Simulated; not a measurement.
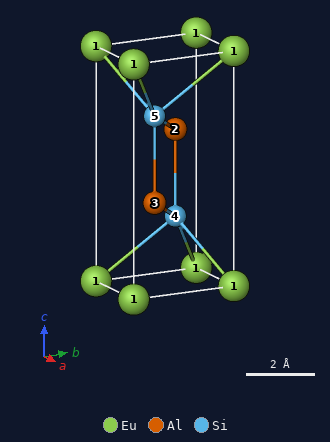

*The input geometry (ball-and-stick view of the cell of the calculation, seen slightly off an axis; atoms are numbered from 1 in the order of the input). An atom can appear more than once, as a periodic image.*

EuAl2Si2: single-point calculation (part 1 of 2)

- system: EuAl2Si2 (P-3m1, 5 atoms in the cell)
- method: DFT, PBE, plane waves, PAW, spin-orbit coupling

The structure derives from an entry of the Crystallography Open Database. Figures and captions count atoms from 1; the log counts them from 0 in places.

Log
```
Warning: output.stress: scf.convergence.dr2_threshold = 1e-7 eV (the SCF's general default) is looser than the 5e-10 eV advised for a printed stress (1e-10 eV for each atom of the cell: 5). What an SCF threshold leaves in a stress goes as its square root, and in the free energy as the threshold itself, and one threshold admits the most on a small cell: of the crystals measured, under no hybrid functional and no lock of the moments, on runs that ended without the residual-converged pass, on stresses that held no estimate of that error, the worst erred by over 100 MPa in a component at 1e-7 eV an atom and by under 5 at 1e-10. Set scf.convergence.dr2_threshold to 5e-10 eV or tighter. The threshold is an SCF's pass mark: one that does not reach it within its budget of iterations ends unconverged, or closes short of it on a stop that the run arms, and scf.convergence.dr2_threshold's page says what that costs each kind of run
band count auto-derived: 46, from the close of a first SCF at 42 (N_el = 31.0; filled up to band 31; 42 by the electrons, moments and atoms)
Engine: dft, x86_64-unknown-linux-gnu
Pseudopotentials: kind: paw_fr
Pseudopotential: Eu, paw_fr, valence charge 17, recommended cutoff 420 eV (normal), Eu.paw#standard-fr
Pseudopotential: Al, paw_fr, valence charge 3, recommended cutoff 420 eV (normal), Al.paw#standard-fr
Pseudopotential: Si, paw_fr, valence charge 4, recommended cutoff 420 eV (normal), Si.paw#standard-fr
Functional definition: PBE
  parameter kappa = 0.804
  parameter beta = 0.06672455060314922
  exchange = pbe_x(kappa = kappa, mu = beta*pi^2/3)
  correlation = pbe_c(beta = beta)
Crystal: 5 atoms, lattice volume = 106.511 Å³
Basis set: ecut = 499.3289376138798 eV, 2719 PW (Γ), exchange–correlation on 64×64×108 points (8 copies of the dense FFT grid, shifted against one another)
Bands: 42, of which v1, the nominal top of the filled ones, is band 31 counted from 1 (30 counted from 0)
Symmetry: 6 space group operations + 6 with time reversal
Magnetic group: BNS 164.89 (UNI 1319), of the structure as read, at distance tolerance 4.7e-5 Å
k-points: 35 of 256 (time reversal used)
Projection manifold: j_resolved (fully-relativistic pseudo-atomic orbitals)
Non-local potential: Eu, projectors of the file, l = 0: 3, l = 1: 4, l = 2: 4, l = 3: 6
Non-local potential: Al, projectors of the file, l = 0: 2, l = 1: 4, l = 2: 2
Non-local potential: Si, projectors of the file, l = 0: 2, l = 1: 4, l = 2: 4
PAW form: soft (Blöchl's): semilocal exchange-correlation on the pseudo side does not see the compensation charge
PAW one-centre angular grid: Eu, 590 points (default); XC on 64 Gauss nodes
PAW one-centre angular grid: Al, 110 points (default); XC on 64 Gauss nodes
PAW one-centre angular grid: Si, 110 points (default); XC on 64 Gauss nodes
Initial density: superposition of atomic densities (chi_scale 0.1, normalization cell)
Starting moments: Σ|m| = 7 μB on 1 of 5 sites
Initial wavefunctions: pseudopotential atomic-orbital guess
Functional: x = pbe(κ = 0.804, μ = 0.2195149727645171), c = pbe(β = 0.06672455060314922)
SCF iter   1: F=—  HF=-11122.472663 eV  |F-HF|=—  |Δ(HF+E_count)|=         —  Δρ=3.28e-1  dr2=3.80e0  dr2_m=2.63e1  ethr=3.10e-3  |M|=6.98e0 ∫|m|=7.36e0 μB  |m|>n=0.0e0 m-floor=0.0e0 τ_xc=3.4e-15 mc-row=0.0e0  β_m=1.00  ⟨swp⟩=6.8  Hψ=8925  notcnv=0  defer=2
preconditioner: auto → Resta (q_TF=auto, 2.221 Å⁻¹)  ε∞=8.7  [insulator: Δε(μ)=0.057 eV  Ē_g=6.593 eV  σ=0.050 eV  W_gap=0.57  n_scr=22 (ndim 8)  ℏωp=18.3 eV  f_vac=0.000  D(μ)=0.90/eV (n_scr^D=2)  ε∞_Penn≈8.7]
spin=Noncollinear: Resta preconditioning applied to the charge; magnetization (m_x, m_y, m_z) channels mix plain (no charge-response kernel on spin).
SCF iter   2: F=—  HF=-11116.446768 eV  |F-HF|=—  |Δ(HF+E_count)|=    6.03e0  Δρ=4.34e-2  dr2=2.30e0  dr2_m=5.79e-2  ethr=3.10e-3  |M|=6.55e0 ∫|m|=6.73e0 μB  |m|>n=1.3e-3 m-floor=1.3e-3 τ_xc=6.5e-4 mc-row=1.3e-3  β_m=0.30  ⟨swp⟩=4.1  Hψ=4405  notcnv=0  defer=190
preconditioner: auto → Kerker (q_TF=auto, 2.221 Å⁻¹)  [metal: Δε(μ)=0.007 eV  Ē_g=6.830 eV  σ=0.050 eV  W_gap=0.07  n_scr=22 (ndim 8)  ℏωp=18.3 eV  f_vac=0.000  D(μ)=8.10/eV (n_scr^D=98)]
spin=Noncollinear: Kerker preconditioning applied to the charge; magnetization (m_x, m_y, m_z) channels mix plain (no charge-response kernel on spin).
SCF iter   3: F=—  HF=-11120.632090 eV  |F-HF|=—  |Δ(HF+E_count)|=    4.19e0  Δρ=4.82e-2  dr2=1.91e0  dr2_m=5.66e-1  ethr=3.10e-3  |M|=6.96e0 ∫|m|=7.21e0 μB  |m|>n=4.9e-4 m-floor=4.9e-4 τ_xc=8.5e-4 mc-row=4.9e-4  β_m=1.00  ⟨swp⟩=3.4  Hψ=3131  notcnv=0  defer=189
SCF iter   4: F=—  HF=-11121.364992 eV  |F-HF|=—  |Δ(HF+E_count)|=   7.33e-1  Δρ=4.60e-2  dr2=2.45e0  dr2_m=4.84e-1  ethr=3.10e-3  |M|=6.52e0 ∫|m|=6.65e0 μB  |m|>n=3.8e-4 m-floor=3.8e-4 τ_xc=1.1e-3 mc-row=3.8e-4  β_m=0.30  ⟨swp⟩=3.9  Hψ=3213  notcnv=0  defer=178
SCF iter   5: F=—  HF=-11123.005591 eV  |F-HF|=—  |Δ(HF+E_count)|=    1.64e0  Δρ=2.20e-2  dr2=4.36e-1  dr2_m=1.19e-1  ethr=3.10e-3  |M|=6.90e0 ∫|m|=7.12e0 μB  |m|>n=1.8e-5 m-floor=1.8e-5 τ_xc=1.0e-3 mc-row=1.8e-5  β_m=1.00  ⟨swp⟩=3.0  Hψ=3149  notcnv=0  defer=165
SCF iter   6: F=—  HF=-11123.713665 eV  |F-HF|=—  |Δ(HF+E_count)|=   7.08e-1  Δρ=2.58e-2  dr2=7.40e-1  dr2_m=1.06e-1  ethr=1.41e-3  |M|=6.93e0 ∫|m|=7.16e0 μB  |m|>n=0.0e0 m-floor=0.0e0 τ_xc=9.9e-4 mc-row=0.0e0  β_m=1.00  ⟨swp⟩=2.1  Hψ=2784  notcnv=0  defer=167
SCF iter   7: F=—  HF=-11124.030039 eV  |F-HF|=—  |Δ(HF+E_count)|=   3.16e-1  Δρ=9.43e-3  dr2=9.23e-2  dr2_m=1.14e-2  ethr=1.41e-3  |M|=6.80e0 ∫|m|=7.03e0 μB  |m|>n=0.0e0 m-floor=0.0e0 τ_xc=9.0e-4 mc-row=0.0e0  β_m=1.00  ⟨swp⟩=3.1  Hψ=1886  notcnv=0  defer=172
SCF iter   8: F=—  HF=-11124.150256 eV  |F-HF|=—  |Δ(HF+E_count)|=   1.20e-1  Δρ=2.97e-3  dr2=7.88e-3  dr2_m=1.15e-3  ethr=2.98e-4  |M|=6.76e0 ∫|m|=6.98e0 μB  |m|>n=0.0e0 m-floor=0.0e0 τ_xc=8.2e-4 mc-row=0.0e0  β_m=1.00  ⟨swp⟩=2.8  Hψ=2013  notcnv=0  defer=175
SCF iter   9: F=—  HF=-11124.197176 eV  |F-HF|=—  |Δ(HF+E_count)|=   4.69e-2  Δρ=1.94e-3  dr2=1.81e-3  dr2_m=9.16e-4  ethr=2.54e-5  |M|=6.75e0 ∫|m|=6.97e0 μB  |m|>n=0.0e0 m-floor=0.0e0 τ_xc=7.8e-4 mc-row=0.0e0  β_m=0.30  ⟨swp⟩=2.9  Hψ=2679  notcnv=0  defer=175
Mixer restart at iter 9: flushing history
spin-set hold released at iteration 9 (site moments contracting): the magnetisation degrees of freedom join the quasi-Newton model from the next iteration; the mixer history was flushed
SCF iter  10: F=—  HF=-11124.216628 eV  |F-HF|=—  |Δ(HF+E_count)|=   1.95e-2  Δρ=1.80e-3  dr2=3.22e-3  dr2_m=3.48e-4  ethr=5.85e-6  |M|=6.76e0 ∫|m|=6.99e0 μB  |m|>n=0.0e0 m-floor=0.0e0 τ_xc=7.8e-4 mc-row=0.0e0  β_m=0.65  ⟨swp⟩=2.4  Hψ=2724  notcnv=0  defer=169
SCF iter  11: F=—  HF=-11124.236981 eV  |F-HF|=—  |Δ(HF+E_count)|=   2.04e-2  Δρ=6.55e-3  dr2=4.00e-2  dr2_m=1.05e-2  ethr=5.85e-6  |M|=6.74e0 ∫|m|=6.94e0 μB  |m|>n=0.0e0 m-floor=0.0e0 τ_xc=7.7e-4 mc-row=0.0e0  β_m=0.53  ⟨swp⟩=3.0  Hψ=2717  notcnv=0  defer=169
SCF iter  12: F=—  HF=-11124.236534 eV  |F-HF|=—  |Δ(HF+E_count)|=   4.47e-4  Δρ=6.32e-4  dr2=7.73e-5  dr2_m=9.75e-5  ethr=5.85e-6  |M|=6.76e0 ∫|m|=6.98e0 μB  |m|>n=0.0e0 m-floor=0.0e0 τ_xc=7.8e-4 mc-row=0.0e0  β_m=0.53  ⟨swp⟩=2.3  Hψ=2910  notcnv=0  defer=165
SCF iter  13: F=—  HF=-11124.236709 eV  |F-HF|=—  |Δ(HF+E_count)|=   1.75e-4  Δρ=5.85e-4  dr2=1.83e-4  dr2_m=8.35e-5  ethr=2.49e-7  |M|=6.76e0 ∫|m|=6.97e0 μB  |m|>n=0.0e0 m-floor=0.0e0 τ_xc=7.9e-4 mc-row=0.0e0  β_m=0.53  ⟨swp⟩=2.1  Hψ=2247  notcnv=0  defer=164
SCF iter  14: F=—  HF=-11124.236704 eV  |F-HF|=—  |Δ(HF+E_count)|=   5.01e-6  Δρ=3.60e-5  dr2=2.32e-6  dr2_m=2.22e-7  ethr=2.49e-7  |M|=6.76e0 ∫|m|=6.98e0 μB  |m|>n=0.0e0 m-floor=0.0e0 τ_xc=8.0e-4 mc-row=0.0e0  β_m=0.74  ⟨swp⟩=2.1  Hψ=2216  notcnv=0  defer=163
SCF iter  15: F=—  HF=-11124.236705 eV  |F-HF|=—  |Δ(HF+E_count)|=   5.19e-7  Δρ=3.74e-5  dr2=2.24e-6  dr2_m=3.00e-7  ethr=7.47e-9  |M|=6.76e0 ∫|m|=6.98e0 μB  |m|>n=0.0e0 m-floor=0.0e0 τ_xc=8.0e-4 mc-row=0.0e0  β_m=0.87  ⟨swp⟩=1.9  Hψ=1666  notcnv=0  defer=163
SCF iter  16: F=—  HF=-11124.236705 eV  |F-HF|=—  |Δ(HF+E_count)|=   8.99e-8  Δρ=3.82e-6  dr2=2.51e-8  dr2_m=1.85e-9  ethr=3.23e-10  |M|=6.76e0 ∫|m|=6.98e0 μB  |m|>n=0.0e0 m-floor=0.0e0 τ_xc=8.1e-4 mc-row=0.0e0  β_m=0.78  ⟨swp⟩=23.1  Hψ=12197  notcnv=0
SCF iter  17: F=-11124.236705 eV  HF=-11124.236705 eV  |F-HF|=2.83e-8  |Δ(HF+E_count)|=   1.23e-8  Δρ=6.24e-6  dr2=4.25e-8  dr2_m=4.97e-9  ethr=8.09e-11  |M|=6.76e0 ∫|m|=6.98e0 μB  |m|>n=0.0e0 m-floor=0.0e0 τ_xc=8.1e-4 mc-row=0.0e0  ⟨swp⟩=5.4  Hψ=5398  notcnv=0
SCF 1, on 42 bands, converged in 17 iterations: F = -11124.236705 eV; the run's SCF on all bands comes behind
  greatest PAW one-centre occupation: 0.987 electrons in one spin orbital (limit 2), on the Eu atom at site 0 (counted from 0), in its partial waves of l = 0
The result of the SCF on 42 bands, without a stress, told ahead of the SCF on all bands, whose result is the run's:
SCF converged after 17 iterations
Magnetization: |M| = 6.7568 μB,  M = (+0.0000, -0.0000, +6.7568) μB
Absolute magnetization: 6.9779 μB (∫|m|, with the PAW one-centre terms)
  site 0: m = (+0.0000, -0.0000, +6.5969) μB, |m| = 6.5969 μB  (R = 1.26 Å)
  site 1: m = (-0.0000, -0.0000, -0.0064) μB, |m| = 0.0064 μB  (R = 1.04 Å)
  site 2: m = (-0.0000, -0.0000, -0.0064) μB, |m| = 0.0064 μB  (R = 1.04 Å)
  site 3: m = (-0.0000, -0.0000, -0.0291) μB, |m| = 0.0291 μB  (R = 1.04 Å)
  site 4: m = (-0.0000, -0.0000, -0.0291) μB, |m| = 0.0291 μB  (R = 1.04 Å)
Free energy (F): -11124.236705 eV
Harris-Foulkes:  -11124.236705 eV  (|F-HF|=2.83e-8)
Internal energy: -11124.232379 eV  (E = F + TS)
E sigma→0 (E₀):  -11124.234542 eV
Entropy (-TS):   -0.004326 eV (-0.865 meV/atom)
Fermi energy:    8.367105 eV
--- Per-component energies (eV) ---
  E_band       = -4.995952
  E_kinetic    = 482.502211
  E_local      = -2633.583556  (includes V_loc(G=0)·N_el)
  E_nonlocal   = 535.801510
  E_hartree    = 1097.692505
  E_xc         = -369.713419
  E_vxc        = -357.763585  (∫ρ·V_xc dr)
  E_paw        = -8351.620491  (= ΣΔE_a)
  E_vpaw       = -227.348825  (= ΣTr[D̂ρ^β])
  E_aug_tail   = 0.000008  (compensation charges beyond the density's cutoff)
  E_ewald      = -1885.311147
  E_smearing   = -0.004326  (= −TS)
  E_closure    = 0.000000  (closes the sum)
  Σ components = -11124.236705   (vs F -11124.236705, Δ=0.00e0)
--- Forces (eV/Å), atoms counted from 1 ---
  atom   1  Eu     0.00000000     0.00000000     0.00000000
  atom   2  Al    -0.00000000    -0.00000000    -0.00130351
  atom   3  Al     0.00000000     0.00000000     0.00130351
  atom   4  Si    -0.00000000    -0.00000000     0.00774420
  atom   5  Si     0.00000000     0.00000000    -0.00774420
  max |Σ_I F_I| component: 6.94e-18 eV/Å
--- Band table (eV; the first three rows and the last of 35) ---
  k-point 0: bands = ["-32.7573", "-29.7772", "-13.6988", "-13.0534", "-10.3192", "-9.3399", "-8.8321", "-8.1706", "-2.1157", "-2.1008", "0.2720", "0.3453", "3.2497", "3.4187", "6.6690", "6.6738", "6.7171", "6.7287", "7.5451", "7.5520", "7.7376", "7.8539", "7.9702", "8.0939", "8.1691", "8.2719", "8.3501", "8.3989", "8.4227", "8.9006", "8.9585", "9.0600", "9.2136", "9.6658", "9.7222", "9.7960", "9.8179", "10.1977", "10.2215", "10.5069", "10.6005", "10.7883"]
  k-point 1: bands = ["-32.7573", "-29.7772", "-13.6989", "-13.0537", "-10.3192", "-9.3407", "-8.8345", "-8.1706", "-1.9737", "-1.9501", "-0.1439", "-0.0717", "3.9558", "4.1115", "6.7919", "6.7919", "6.8471", "6.8615", "7.1562", "7.4603", "7.5046", "7.6343", "7.6664", "7.9639", "7.9731", "7.9855", "8.1026", "8.1625", "8.1989", "8.3983", "8.5551", "8.5699", "8.6529", "9.7126", "9.7460", "10.0552", "10.0861", "10.0955", "10.3273", "10.9711", "10.9911", "11.0648"]
```

The run behind this (5 atoms in its input) took 28 s of wall time on 4 threads of Intel Xeon 6975P-C (Granite Rapids), with a peak memory of 1.2 GiB. Command: `dft run input.yaml --threads 4 --pin off --max-ram 7168MiB --backend cpu --events-out ev --progress --plain --runs-dir out`. The host was shared with other jobs. The program was a development build.
